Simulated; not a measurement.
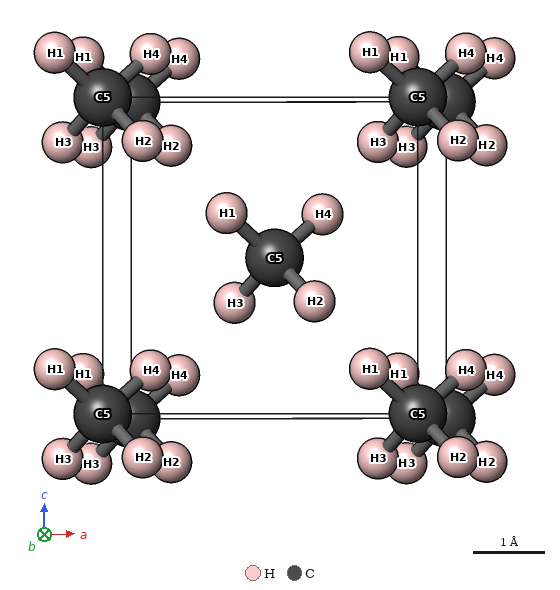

The starting point is solid H₄C (built on the database structure type). The picture is a ball-and-stick view of the conventional cell (2 times the calculation's cell), seen from a free direction. Lengths and directions refer to the drawn axes.

Computed with an electronic-structure code, DFT, PBE, plane waves, PAW. Set-up: plane-wave cutoff 420 eV; k-point mesh 8 × 8 × 8; occupations fermi dirac; smearing width 0.02 eV; no spin polarisation.

Change: The cell is strained by +3.5 % along a and none across it (volume +3.5 %) and the H atoms are displaced by 0.02 Å relative to the cell: H2 0.02 Å along −a. No relaxation follows.

What does the calculation give for the changed structure?

Energy change: −1.8 meV per atom. Pressure: 2.0 GPa before, 1.8 GPa after. The largest forces, 0.19 eV/Å, act on H1, H2, H3 and H4; on H2 it points along [1 −1 −1]. The space group (tolerance 0.01 Å) goes from I-43m (No. 217) to I-42m (No. 121).

Drawn alike, the variant:

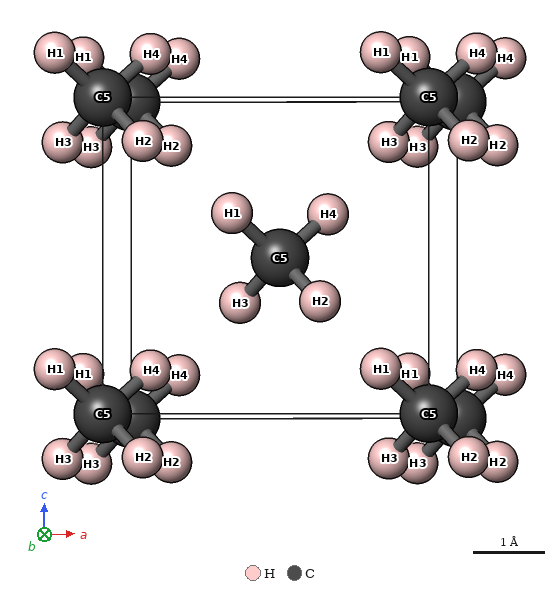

Of two timed runs behind this (PBE single point; inputs of 5 atoms), the shorter needed 0.69 s of wall time and the longer 1.1 s, on 4 threads of Arm Neoverse V1. The hosts were shared, and the program was a development build.
